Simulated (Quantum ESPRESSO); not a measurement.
## LaAs: 7 runs along one coordinate

System: LaAs (Fm-3m, 2 atoms in the cell).
Method: Kohn-Sham DFT of a periodic cell, PBE, SSSP 1.3 efficiency PBE, no spin polarisation (Quantum ESPRESSO 7.5).

The 7 runs differ only in the geometry, by an even scaling of the cell at fixed fractional positions. The structure derives from an entry of the Crystallography Open Database.

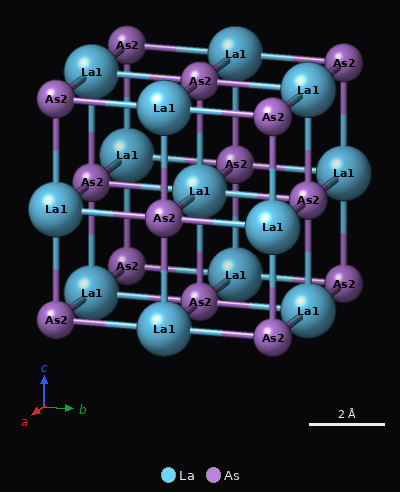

Figure 1. The structure of run 4 (ball-and-stick view of the cell 4 times as large as that of the calculation, set on its symmetry axes, seen slightly off an axis; atoms are numbered from 1 in the order of the input).

**The input of run 4**
```
&CONTROL
  calculation = 'scf'
  prefix = 'pwscf'
  outdir = './tmp'
  pseudo_dir = './pseudo'
  tprnfor = .true.
  tstress = .true.
  disk_io = 'low'
/
&SYSTEM
  ibrav = 0
  nat = 2
  ntyp = 2
  ecutwfc = 55
  ecutrho = 440
  nbnd = 14
  occupations = 'smearing'
  smearing = 'fd'
  degauss = 0.00367493
/
&ELECTRONS
  conv_thr = 4d-10
  electron_maxstep = 120
  mixing_beta = 0.5
/
ATOMIC_SPECIES
La   138.9055 La.paw.z_11.atompaw.wentzcovitch.v1.2.upf
As    74.9216 As.pbe-n-rrkjus_psl.0.2.UPF
CELL_PARAMETERS angstrom
   0.0000000000    3.0755000000    3.0755000000
   3.0755000000    0.0000000000    3.0755000000
   3.0755000000    3.0755000000    0.0000000000
ATOMIC_POSITIONS crystal
La     0.5000000000    0.5000000000    0.5000000000
As     0.0000000000    0.0000000000    0.0000000000
K_POINTS automatic
8 8 8 0 0 0
```

**File pp_density.in of run 4**
```
&INPUTPP
  prefix = 'pwscf'
  outdir = './tmp'
  filplot = 'density.dat'
  plot_num = 0
/
&PLOT
  nfile = 1
  filepp(1) = 'density.dat'
  iflag = 3
  output_format = 6
  fileout = 'density.cube'
/
```

**File pp_potential.in of run 4**
```
&INPUTPP
  prefix = 'pwscf'
  outdir = './tmp'
  filplot = 'potential.dat'
  plot_num = 11
/
&PLOT
  nfile = 1
  filepp(1) = 'potential.dat'
  iflag = 3
  output_format = 6
  fileout = 'potential.cube'
/
```

Command:
```bash
OMP_NUM_THREADS=1 pw.x -in pw.in > pw.out
OMP_NUM_THREADS=1 pp.x -in pp_density.in > pp_density.out
OMP_NUM_THREADS=1 pp.x -in pp_potential.in > pp_potential.out
```

Run 2 has the same physical settings and fractional positions; its lattice vectors (Å) are:
```
   0.000000    3.033934    3.033934
   3.033934    0.000000    3.033934
   3.033934    3.033934    0.000000
```

**Results, with one run withheld**

```tsv
run	volume per atom (Å³)	free energy per atom, from the lowest run given (meV)	pressure (GPa)
1	27.345	46.13	6.55
2	27.927	?	?
3	28.508	11.60	3.07
4	29.090	3.21	1.57
5	29.672	0.00	0.21
6	30.254	1.50	−1.02
7	30.836	7.26	−2.14
```

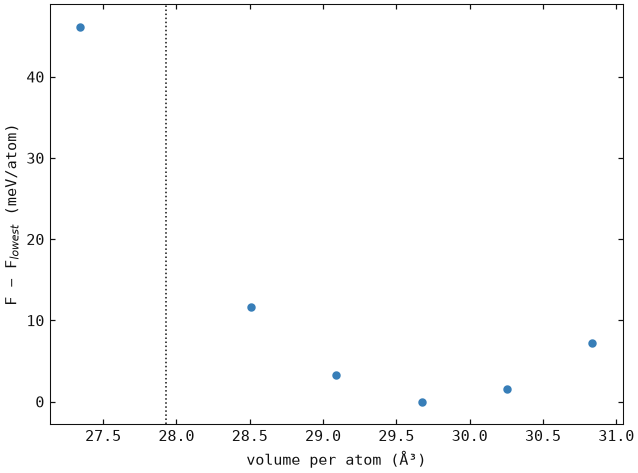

Figure 2. Free energy per atom of the runs given; the dotted line marks run 2.

Fit the runs given and predict run 2.

A cubic polynomial in V^(−2/3) (the Birch–Murnaghan form), fitted to the 6 runs given, misses them by under 0.01 meV per atom. With x = V^(−2/3) − 0.10535 Å⁻², it reads F = 1.8696 + 3114.8 x + 1.2555e+06 x² + 82114 x³ (meV per atom). At run 2 it gives 25.69 meV per atom, and the run itself gives 25.72. The slope of the fit gives a pressure −dF/dV of 4.73 GPa there, and the run prints 4.72 GPa. The fit has its minimum at 29.769 Å³ per atom, where V d²F/dV² gives 65.1 GPa: the bulk modulus at this level, since symmetry fixes the shape and the positions.

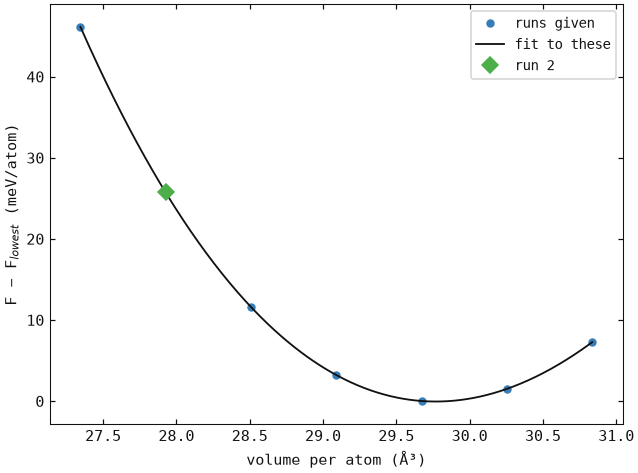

Figure 3. The fit and the withheld run.

**Some lines of the output (run 2)**
```
[...]
     total energy              =    -476.65496098 Ry
     total energy              =    -476.65496366 Ry
     total energy              =    -476.65496173 Ry
     total energy              =    -476.65496325 Ry
     total energy              =    -476.65496516 Ry
     total energy              =    -476.65496492 Ry
     total energy              =    -476.65496511 Ry
     total energy              =    -476.65496514 Ry
     total energy              =    -476.65496513 Ry
     the Fermi energy is     9.3288 ev
!    total energy              =    -476.65496513 Ry
     The total energy is F=E-TS. E is the sum of the following terms:
     Computing stress (Cartesian axis) and pressure
          total   stress  (Ry/bohr**3)                   (kbar)     P=       47.22
```

Notes on the run: negative rho.

Cost: 7 timed runs behind this (PBE single point; inputs of 2 atoms) needed 61 to 83 s of wall time each (median 74 s), on one thread of Intel Xeon Platinum 8559C (Emerald Rapids). The hosts were shared with other jobs, which can slow a run.
